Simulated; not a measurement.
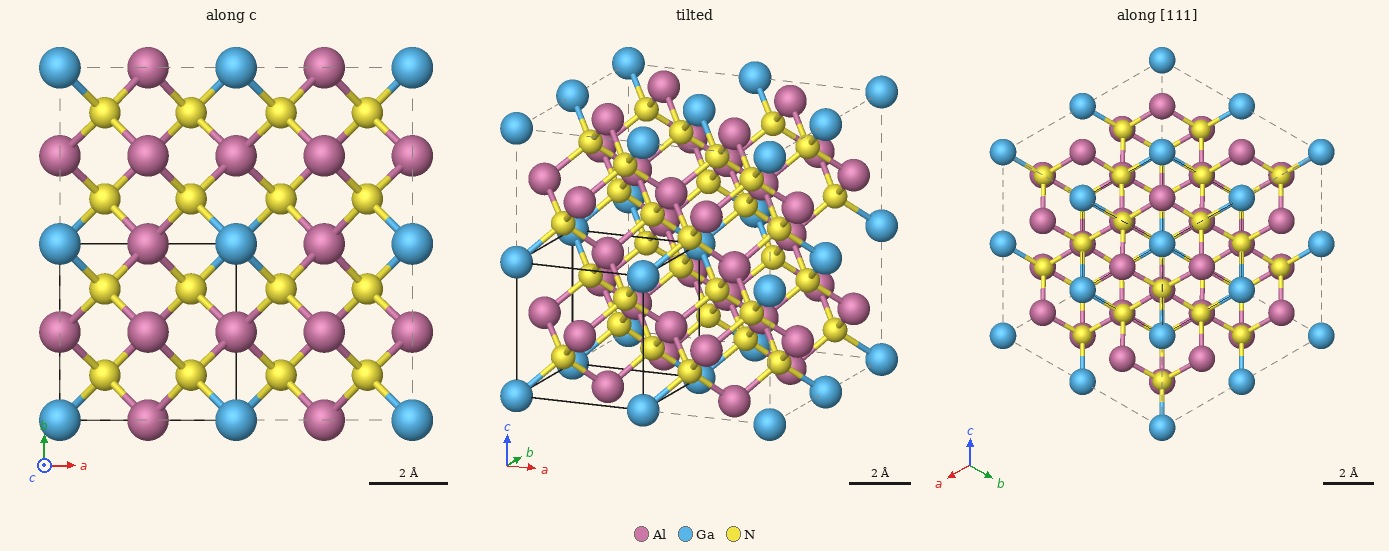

View along the c axis, slightly off an axis and along [111], drawn as a ball-and-stick model. The conventional unit cell (solid box) is repeated to 2×2×2 cells.

It has the composition Al₃GaN₄. The atoms follow space group P-43m (No. 215); the Bravais lattice is primitive cubic. The cell comprises 1 formula unit: 3 Al, 1 Ga, 4 N. Around each Al lie four N in a tetrahedral arrangement at about 2.0 Å. Ga is surrounded by four N in a tetrahedral arrangement at about 2.0 Å. The neighbours of N are three Al and one Ga in a tetrahedral arrangement (about 2.0 Å to Al, 2.0 Å to Ga). The bonds build a three-dimensional framework.

It derives from a structure listed in the Materials Project. Later steps of the study changed the cell or its atoms. It was run through an electronic-structure code as a DFT input.

At this level of theory the cell isn't at rest (stretched, at -15 GPa), so its distances can differ from those at equilibrium, the more so the softer the solid.

Cost: the run behind this (8 atoms in its input, 2 SCF iterations) took 12 s of wall time on 2 threads of Arm Neoverse V1, with a peak memory of 0.34 GiB. The host was shared, and the program was a development build.
